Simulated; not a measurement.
## Run report: LaI, molecular dynamics (part 1 of 2)

The run: molecular dynamics of LaI (P6₃/mmc, 4 atoms in the cell). Method and program: DFT, PBE, all-electron LAPW, scalar-relativistic, no spin polarisation.

The structure derives from an entry of the Crystallography Open Database. It belongs to a series of runs on one base structure; here: 20 steps of 1.5 fs from 300 K, LAPW in place of PAW files.

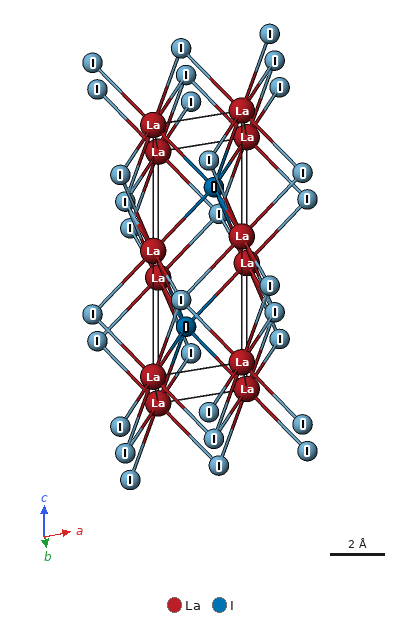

The starting structure (ball-and-stick view of the cell of the calculation, seen at an oblique angle; neighbours outside the cell are drawn fainter). An atom can appear more than once, as a periodic image.

## Results in brief

- outcome: finished
- mean temperature over the second half: 255 K
- trajectory: 20 steps, 30 fs
- ensemble: nve
- temperature in the input: 300 K
- time step: 1.5 fs
- space group of the start (tolerance 0.01 Å): P6₃/mmc (194)
- electrons in bands: 108
- potential energy (free energy of the electrons) (last step): −849504.4967 eV
- Fermi energy (last step): 14.986 eV
- pressure (without the kinetic term) (last step): 1.23 GPa
- largest force (length of the vector) (last step): 0.382 eV/Å
- hardware: 2 threads of Intel Xeon (Granite Rapids), 32 GiB of memory available, shared host
- wall time: 3.8 min (CPU time 7.4 min)
- peak memory: 0.61 GiB

So short a trajectory is not equilibrated.

## Input
```yaml
crystal:
  lattice:
    - [3.9292, 0.0, 0.0]
    - [-1.9646, 3.4027870165, 0.0]
    - [0.0, 0.0, 9.712]
  atoms:
    - { symbol: La, position: [0.0, 0.0, 0.0] }
    - { symbol: La, position: [0.0, 0.0, 0.5] }
    - { symbol: I, position: [0.3333333333, 0.6666666667, 0.25] }
    - { symbol: I, position: [0.6666666667, 0.3333333333, 0.75] }
kpoints:
  mp_grid: { grid: [6, 6, 2] }
scf:
  occupations: { method: fermi_dirac, width: 0.08 }
hamiltonian:
  xc: pbe
  pseudopotentials: { kind: all_electron, lapw: { basis_error: 0.001 } }
output:
  forces: true
  stress: true
md:
  timestep: 1.5
  n_steps: 20
  ensemble: nve
  temperature: 300
  initial_velocities: maxwell_boltzmann
  seed: 251140
```

Run as:
```bash
dft run input.yaml --threads 2 --pin off --max-ram 6144MiB --backend cpu --events-out ev --progress --plain --runs-dir out
```

## Output
```
Warning: md: disabling space-group detection — thermal motion breaks the input geometry's symmetry, so no spatial operation reduces the k-mesh or symmetrises the density; time reversal is kept, so that k and −k are solved as one point where they differ and the mesh holds both, and exact exchange and, on two spinor components, a DFT+U term hold to it where the run has them: on two components no moment then forms, and a state that bears one, which a typed moment (crystal.atoms[].spin; refused beside efield: under a hybrid functional) reaches, can lie lower, under hf by electronvolts; crystal.symmetry.detect: false (a key that needs symmetry detection or time reversal refuses this as the deck is read) with time_reversal: false beside it drops time reversal too
LAPW: plane waves up to 6.481 Å⁻¹, error target 1.0e-3 eV per atom; small_component_spin mean_spin; I in spheres of 1.615 Å, 25 of its electrons in bands, Dirac shells []; La in spheres of 1.608 Å, 29 of its electrons in bands, Dirac shells [] (how accurate: hamiltonian.pseudopotentials.lapw.basis_error, Limitations)
Engine: dft, x86_64-unknown-linux-gnu
Pseudopotentials: kind: all_electron
Pseudopotential: La, LAPW, valence charge 29, lapw/all_electron/scalar/gaussian/La, Koelling and Harmon's equation, gaussian nucleus
Pseudopotential: I, LAPW, valence charge 25, lapw/all_electron/scalar/gaussian/I, Koelling and Harmon's equation, gaussian nucleus
Functional definition: PBE
  parameter kappa = 0.804
  parameter beta = 0.06672455060314922
  exchange = pbe_x(kappa = kappa, mu = beta*pi^2/3)
  correlation = pbe_c(beta = beta)
Crystal: 4 atoms, lattice volume = 129.852 Å³
Basis set: ecut = 160.04609240279186 eV, 579 PW (Γ), exchange–correlation at level 2
Bands: 65, of which v1, the nominal top of the filled ones, is band 54 counted from 1 (53 counted from 0)
Symmetry: 1 space group operations
k-points: 40 of 72 (time reversal used)
Non-local potential: La, projectors of the file, none
Non-local potential: I, projectors of the file, none
Initial density: superposition of atomic densities (chi_scale 0.1, normalization cell, long waves kept (reshape's long-wave potential 0.00 eV rms))
Initial wavefunctions: plane waves of lowest kinetic energy (no species holds an atomic orbital)
Functional: x = pbe(κ = 0.804, μ = 0.2195149727645171), c = pbe(β = 0.06672455060314922)
iter 1 solved again at ethr=1.41e-3 eV; its pass at ethr=1.00e-1 eV (dr2=1.52e0 eV) is discarded
SCF iter   1: F=—  HF=-849505.151994 eV  |F-HF|=—  |Δ(HF+E_count)|=         —  Δρ=1.58e-2  dr2=1.52e0  ethr=1.41e-3  ⟨swp⟩=2.0  Hψ=16194  notcnv=0
preconditioner: auto → Kerker (q_TF=auto, 2.646 Å⁻¹)  [metal: Δε(μ)=0.026 eV  Ē_g=10.632 eV  σ=0.080 eV  W_gap=0.08  n_scr=38 (ndim 8)  ℏωp=18.4 eV  f_vac=0.000  D(μ)=2.93/eV (n_scr^D=24)]
SCF iter   2: F=—  HF=-849504.729840 eV  |F-HF|=—  |Δ(HF+E_count)|=   4.22e-1  Δρ=1.01e-2  dr2=5.98e-1  ethr=1.41e-3  ⟨swp⟩=2.9  Hψ=8860  notcnv=0
SCF iter   3: F=—  HF=-849504.649766 eV  |F-HF|=—  |Δ(HF+E_count)|=   8.01e-2  Δρ=7.91e-3  dr2=3.95e-1  ethr=5.53e-4  ⟨swp⟩=2.0  Hψ=8364  notcnv=0
SCF iter   4: F=—  HF=-849504.541682 eV  |F-HF|=—  |Δ(HF+E_count)|=   1.08e-1  Δρ=2.93e-3  dr2=5.01e-2  ethr=3.66e-4  ⟨swp⟩=3.0  Hψ=8551  notcnv=0
iter 5 solved again at ethr=1.34e-6 eV; its pass at ethr=4.64e-5 eV (dr2=1.45e-3 eV) is discarded
SCF iter   5: F=—  HF=-849504.524982 eV  |F-HF|=—  |Δ(HF+E_count)|=         —  Δρ=9.49e-4  dr2=1.45e-3  ethr=1.34e-6  ⟨swp⟩=2.4  Hψ=13951  notcnv=0
the basis was enlarged: its passes take 479.0 KiB over the memory plan, 2 of 2 planned eigensolver slots
SCF iter   6: F=—  HF=-849504.525238 eV  |F-HF|=—  |Δ(HF+E_count)|=   2.56e-4  Δρ=5.04e-4  dr2=3.68e-4  ethr=1.34e-6  ⟨swp⟩=3.0  Hψ=8553  notcnv=0
SCF iter   7: F=—  HF=-849504.525463 eV  |F-HF|=—  |Δ(HF+E_count)|=   2.25e-4  Δρ=2.20e-4  dr2=9.00e-5  ethr=3.41e-7  ⟨swp⟩=3.0  Hψ=8598  notcnv=0
SCF iter   8: F=—  HF=-849504.525508 eV  |F-HF|=—  |Δ(HF+E_count)|=   4.50e-5  Δρ=4.62e-5  dr2=4.03e-6  ethr=8.34e-8  ⟨swp⟩=3.0  Hψ=8728  notcnv=0
SCF iter   9: F=—  HF=-849504.525508 eV  |F-HF|=—  |Δ(HF+E_count)|=   5.44e-7  Δρ=2.25e-5  dr2=7.15e-7  ethr=3.73e-9  ⟨swp⟩=3.0  Hψ=8510  notcnv=0
SCF iter  10: F=—  HF=-849504.525509 eV  |F-HF|=—  |Δ(HF+E_count)|=   5.54e-7  Δρ=5.75e-6  dr2=2.43e-7  ethr=6.62e-10  ⟨swp⟩=3.0  Hψ=8704  notcnv=0
SCF iter  11: F=—  HF=-849504.525509 eV  |F-HF|=—  |Δ(HF+E_count)|=   2.03e-8  Δρ=4.13e-6  dr2=1.43e-7  ethr=2.25e-10  ⟨swp⟩=2.6  Hψ=8433  notcnv=0
SCF iter  12: F=—  HF=-849504.525509 eV  |F-HF|=—  |Δ(HF+E_count)|=   7.80e-9  Δρ=2.05e-6  dr2=2.07e-8  ethr=1.32e-10  ⟨swp⟩=2.0  Hψ=8382  notcnv=0
SCF iter  13: F=-849504.525509 eV  HF=-849504.525509 eV  |F-HF|=2.44e-9  |Δ(HF+E_count)|=  4.66e-10  Δρ=9.86e-7  dr2=3.49e-9  ethr=1.92e-11  ⟨swp⟩=2.3  Hψ=8395  notcnv=0
SCF 1 converged in 13 iterations: F = -849504.525509 eV  dr2 = 3.49e-9
md step     0: t =     0.00 fs  T =   300.0 K  F+E_penalty+E_count = -849504.52550896 eV  E_kin = 0.116334 eV  conserved = -849504.40917496 eV  P_inst = 1.2346 GPa  (13 SCF iters)
Initial density: handed on by an earlier stage of this run
Initial wavefunctions: those handed on with the density
iter 1 solved again at ethr=1.16e-8 eV; its pass at ethr=1.00e-1 eV (dr2=1.26e-5 eV) is discarded
SCF iter   1: F=—  HF=-849504.525444 eV  |F-HF|=—  |Δ(HF+E_count)|=         —  Δρ=7.09e-5  dr2=1.98e-5  ethr=1.16e-8  ⟨swp⟩=6.0  Hψ=16029  notcnv=0
preconditioner: auto → Kerker (q_TF=auto, 2.646 Å⁻¹)  [metal: Δε(μ)=0.073 eV  Ē_g=11.365 eV  σ=0.080 eV  W_gap=0.22  n_scr=38 (ndim 8)  ℏωp=18.4 eV  f_vac=0.007  D(μ)=2.75/eV (n_scr^D=24)]
SCF iter   2: F=—  HF=-849504.525429 eV  |F-HF|=—  |Δ(HF+E_count)|=   1.56e-5  Δρ=4.79e-5  dr2=7.34e-6  ethr=1.16e-8  ⟨swp⟩=2.0  Hψ=8382  notcnv=0
SCF iter   3: F=—  HF=-849504.525428 eV  |F-HF|=—  |Δ(HF+E_count)|=   8.22e-7  Δρ=2.40e-5  dr2=3.61e-6  ethr=6.80e-9  ⟨swp⟩=2.0  Hψ=8383  notcnv=0
SCF iter   4: F=—  HF=-849504.525427 eV  |F-HF|=—  |Δ(HF+E_count)|=   3.33e-7  Δρ=9.82e-6  dr2=5.10e-7  ethr=3.34e-9  ⟨swp⟩=2.0  Hψ=8382  notcnv=0
iter 5 solved again at ethr=2.02e-11 eV; its pass at ethr=4.72e-10 eV (dr2=2.18e-8 eV) is discarded
SCF iter   5: F=—  HF=-849504.525427 eV  |F-HF|=—  |Δ(HF+E_count)|=   3.63e-8  Δρ=2.85e-6  dr2=2.18e-8  ethr=2.02e-11  ⟨swp⟩=2.0  Hψ=13729  notcnv=0
SCF iter   6: F=—  HF=-849504.525427 eV  |F-HF|=—  |Δ(HF+E_count)|=   6.87e-9  Δρ=1.44e-6  dr2=5.00e-9  ethr=2.02e-11  ⟨swp⟩=2.0  Hψ=8382  notcnv=0
SCF iter   7: F=-849504.525427 eV  HF=-849504.525427 eV  |F-HF|=9.31e-10  |Δ(HF+E_count)|=   2.21e-9  Δρ=5.07e-7  dr2=9.86e-10  ethr=1.15e-11 (applied; sched 4.63e-12)  ⟨swp⟩=2.0  Hψ=8382  notcnv=0
SCF 2 converged in 7 iterations: F = -849504.525427 eV  dr2 = 9.86e-10
md step     1: t =     1.50 fs  T =   299.8 K  F+E_penalty+E_count = -849504.52542742 eV  E_kin = 0.116253 eV  conserved = -849504.40917487 eV  P_inst = 1.2349 GPa  (7 SCF iters)
[... from here on the SCF iterations and repeated set-up lines of each step are left out, up to the last step ...]
SCF 3 converged in 7 iterations: F = -849504.525183 eV  dr2 = 1.05e-9
md step     2: t =     3.00 fs  T =   299.2 K  F+E_penalty+E_count = -849504.52518349 eV  E_kin = 0.116009 eV  conserved = -849504.40917473 eV  P_inst = 1.2356 GPa  (7 SCF iters)
SCF 4 converged in 7 iterations: F = -849504.524779 eV  dr2 = 1.07e-9
md step     3: t =     4.50 fs  T =   298.1 K  F+E_penalty+E_count = -849504.52477856 eV  E_kin = 0.115604 eV  conserved = -849504.40917455 eV  P_inst = 1.2369 GPa  (7 SCF iters)
SCF 5 converged in 7 iterations: F = -849504.524215 eV  dr2 = 1.08e-9
md step     4: t =     6.00 fs  T =   296.7 K  F+E_penalty+E_count = -849504.52421451 eV  E_kin = 0.115040 eV  conserved = -849504.40917435 eV  P_inst = 1.2386 GPa  (7 SCF iters)
SCF 6 converged in 2 iterations: F = -849504.523494 eV  dr2 = 1.00e-9
md step     5: t =     7.50 fs  T =   294.8 K  F+E_penalty+E_count = -849504.52349369 eV  E_kin = 0.114320 eV  conserved = -849504.40917413 eV  P_inst = 1.2409 GPa  (2 SCF iters)
SCF 7 converged in 3 iterations: F = -849504.522619 eV  dr2 = 1.04e-9
md step     6: t =     9.00 fs  T =   292.5 K  F+E_penalty+E_count = -849504.52261889 eV  E_kin = 0.113445 eV  conserved = -849504.40917391 eV  P_inst = 1.2436 GPa  (3 SCF iters)
SCF 8 converged in 2 iterations: F = -849504.521593 eV  dr2 = 2.97e-9
md step     7: t =    10.50 fs  T =   289.9 K  F+E_penalty+E_count = -849504.52159334 eV  E_kin = 0.112420 eV  conserved = -849504.40917366 eV  P_inst = 1.2468 GPa  (2 SCF iters)
SCF 9 converged in 3 iterations: F = -849504.520421 eV  dr2 = 3.12e-9
md step     8: t =    12.00 fs  T =   286.9 K  F+E_penalty+E_count = -849504.52042073 eV  E_kin = 0.111247 eV  conserved = -849504.40917339 eV  P_inst = 1.2504 GPa  (3 SCF iters)
SCF 10 converged in 2 iterations: F = -849504.519105 eV  dr2 = 7.76e-10
md step     9: t =    13.50 fs  T =   283.5 K  F+E_penalty+E_count = -849504.51910516 eV  E_kin = 0.109932 eV  conserved = -849504.40917310 eV  P_inst = 1.2545 GPa  (2 SCF iters)
SCF 11 converged in 7 iterations: F = -849504.517651 eV  dr2 = 9.75e-10
md step    10: t =    15.00 fs  T =   279.7 K  F+E_penalty+E_count = -849504.51765112 eV  E_kin = 0.108478 eV  conserved = -849504.40917276 eV  P_inst = 1.2590 GPa  (7 SCF iters)
SCF 12 converged in 3 iterations: F = -849504.516064 eV  dr2 = 2.73e-9
md step    11: t =    16.50 fs  T =   275.6 K  F+E_penalty+E_count = -849504.51606351 eV  E_kin = 0.106891 eV  conserved = -849504.40917239 eV  P_inst = 1.2640 GPa  (3 SCF iters)
SCF 13 converged in 3 iterations: F = -849504.514348 eV  dr2 = 1.11e-9
md step    12: t =    18.00 fs  T =   271.2 K  F+E_penalty+E_count = -849504.51434762 eV  E_kin = 0.105176 eV  conserved = -849504.40917202 eV  P_inst = 1.2694 GPa  (3 SCF iters)
SCF 14 converged in 3 iterations: F = -849504.512509 eV  dr2 = 3.67e-9
md step    13: t =    19.50 fs  T =   266.5 K  F+E_penalty+E_count = -849504.51250908 eV  E_kin = 0.103337 eV  conserved = -849504.40917164 eV  P_inst = 1.2751 GPa  (3 SCF iters)
SCF 15 converged in 3 iterations: F = -849504.510554 eV  dr2 = 2.63e-9
md step    14: t =    21.00 fs  T =   261.4 K  F+E_penalty+E_count = -849504.51055388 eV  E_kin = 0.101383 eV  conserved = -849504.40917124 eV  P_inst = 1.2812 GPa  (3 SCF iters)
SCF 16 converged in 2 iterations: F = -849504.508488 eV  dr2 = 7.44e-10
md step    15: t =    22.50 fs  T =   256.1 K  F+E_penalty+E_count = -849504.50848833 eV  E_kin = 0.099318 eV  conserved = -849504.40917081 eV  P_inst = 1.2877 GPa  (2 SCF iters)
SCF 17 converged in 3 iterations: F = -849504.506319 eV  dr2 = 4.49e-10
md step    16: t =    24.00 fs  T =   250.5 K  F+E_penalty+E_count = -849504.50631907 eV  E_kin = 0.097149 eV  conserved = -849504.40917036 eV  P_inst = 1.2945 GPa  (3 SCF iters)
SCF 18 converged in 2 iterations: F = -849504.504053 eV  dr2 = 5.62e-10
md step    17: t =    25.50 fs  T =   244.7 K  F+E_penalty+E_count = -849504.50405301 eV  E_kin = 0.094883 eV  conserved = -849504.40916989 eV  P_inst = 1.3016 GPa  (2 SCF iters)
SCF 19 converged in 2 iterations: F = -849504.501697 eV  dr2 = 1.98e-9
md step    18: t =    27.00 fs  T =   238.6 K  F+E_penalty+E_count = -849504.50169733 eV  E_kin = 0.092528 eV  conserved = -849504.40916941 eV  P_inst = 1.3090 GPa  (2 SCF iters)
SCF 20 converged in 2 iterations: F = -849504.499259 eV  dr2 = 2.65e-9
md step    19: t =    28.50 fs  T =   232.3 K  F+E_penalty+E_count = -849504.49925947 eV  E_kin = 0.090091 eV  conserved = -849504.40916890 eV  P_inst = 1.3166 GPa  (2 SCF iters)
iter 1 solved again at ethr=6.18e-9 eV; its pass at ethr=1.00e-1 eV (dr2=6.67e-6 eV) is discarded
SCF iter   1: F=—  HF=-849504.496760 eV  |F-HF|=—  |Δ(HF+E_count)|=         —  Δρ=5.97e-5  dr2=1.04e-5  ethr=6.18e-9  ⟨swp⟩=6.0  Hψ=16290  notcnv=0
preconditioner: auto → Kerker (q_TF=auto, 2.646 Å⁻¹)  [metal: Δε(μ)=0.013 eV  Ē_g=11.351 eV  σ=0.080 eV  W_gap=0.04  n_scr=38 (ndim 8)  ℏωp=18.4 eV  f_vac=0.007  D(μ)=2.76/eV (n_scr^D=24)]
SCF iter   2: F=—  HF=-849504.496748 eV  |F-HF|=—  |Δ(HF+E_count)|=   1.26e-5  Δρ=4.09e-5  dr2=4.83e-6  ethr=6.18e-9  ⟨swp⟩=2.0  Hψ=8380  notcnv=0
SCF iter   3: F=—  HF=-849504.496747 eV  |F-HF|=—  |Δ(HF+E_count)|=   6.12e-7  Δρ=1.67e-5  dr2=1.10e-6  ethr=4.47e-9  ⟨swp⟩=2.0  Hψ=8380  notcnv=0
SCF iter   4: F=—  HF=-849504.496747 eV  |F-HF|=—  |Δ(HF+E_count)|=   9.08e-8  Δρ=6.07e-6  dr2=2.90e-7  ethr=1.02e-9  ⟨swp⟩=2.1  Hψ=8384  notcnv=0
SCF iter   5: F=—  HF=-849504.496747 eV  |F-HF|=—  |Δ(HF+E_count)|=   2.92e-8  Δρ=2.49e-6  dr2=5.56e-8  ethr=2.68e-10  ⟨swp⟩=2.2  Hψ=8394  notcnv=0
iter 6 solved again at ethr=3.73e-12 eV; its pass at ethr=5.15e-11 eV (dr2=4.03e-9 eV) is discarded
SCF iter   6: F=—  HF=-849504.496747 eV  |F-HF|=—  |Δ(HF+E_count)|=   8.27e-9  Δρ=1.31e-6  dr2=4.03e-9  ethr=7.35e-12 (applied; sched 3.73e-12)  ⟨swp⟩=2.0  Hψ=13720  notcnv=0
SCF iter   7: F=-849504.496747 eV  HF=-849504.496747 eV  |F-HF|=2.33e-10  |Δ(HF+E_count)|=    0.00e0  Δρ=5.56e-7  dr2=1.02e-9  ethr=1.15e-11 (applied; sched 3.73e-12)  ⟨swp⟩=2.0  Hψ=8381  notcnv=0
SCF 21 converged in 7 iterations: F = -849504.496747 eV  dr2 = 1.02e-9
md step    20: t =    30.00 fs  T =   225.8 K  F+E_penalty+E_count = -849504.49674709 eV  E_kin = 0.087579 eV  conserved = -849504.40916836 eV  P_inst = 1.3245 GPa  (7 SCF iters)
```

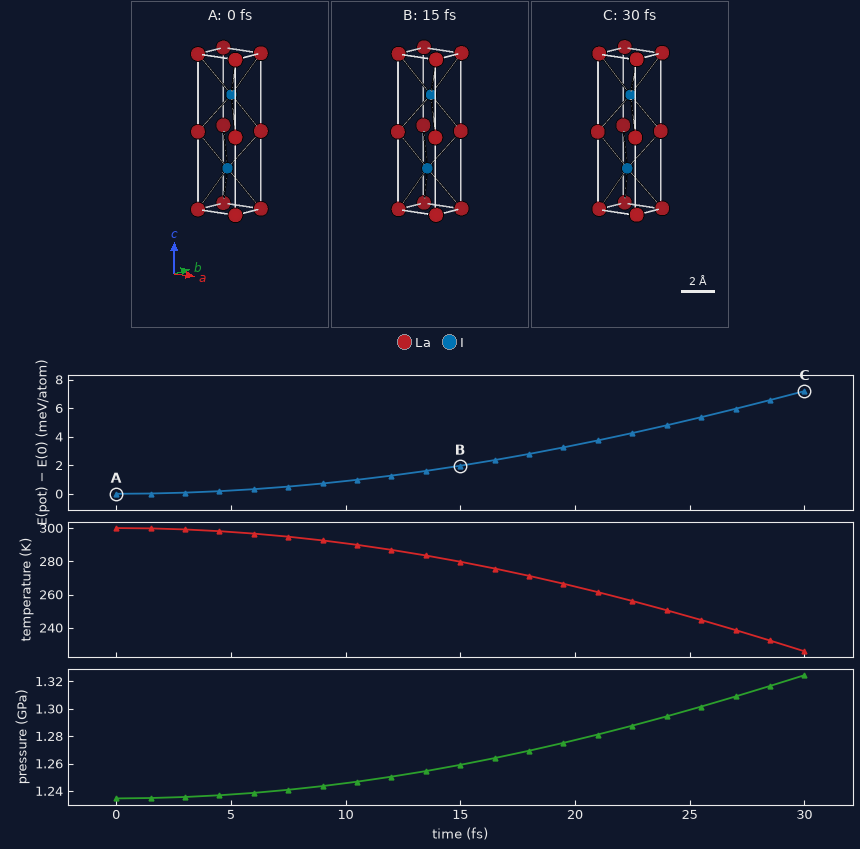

Frames of the molecular dynamics (ball-and-stick, simulation cell, seen slightly off an axis) above the curves, on which the letters mark them. The trajectory kept here has 21 frames over 30 fs. The temperature starts at 300 K, ranges from 226 to 300 K and averages 255 K over the second half. The potential energy ends 7.2 meV/atom above its first value. The conserved quantity stays within 0.0018 meV/atom. With the common drift removed, the root-mean-square displacement is 0.06 Å.

```
SCF converged after 7 iterations
Free energy (F): -849504.496747 eV
Harris-Foulkes:  -849504.496747 eV  (|F-HF|=2.33e-10)
Internal energy: -849504.441411 eV  (E = F + TS)
E sigma→0 (E₀):  -849504.469079 eV
Entropy (-TS):   -0.055336 eV (-13.834 meV/atom)
Fermi energy:    14.985697 eV
--- Per-component energies (eV) ---
  E_band       = -7299.023991
  E_kinetic    = 903549.207487
  E_xc         = -20985.258493
  E_electrostatic = -1732068.390405  (all electrons and nuclei)
  E_smearing   = -0.055336  (= −TS)
  E_closure    = 0.000000  (closes the sum)
  E_atoms      = -849487.469885  (free atoms, spherical and without spin; not in F)
  Σ components = -849504.496747   (vs F -849504.496747, Δ=0.00e0)
  Basis errors (estimates in eV, not in F): energy 3.9e-4 per atom: plane waves 3.5e-4 (1.9e-4 summed), levels above the bands 1.0e-9, relativity 2.4e-8, radial functions 4.1e-5, core shells 2.6e-10; eigenvalues (radial functions only) 3.8e-7; not estimated: angular momenta, meshes, grids; target (lapw.basis_error) 1.0e-3; muffin-tin radii I 1.615 Å, La 1.608 Å
```
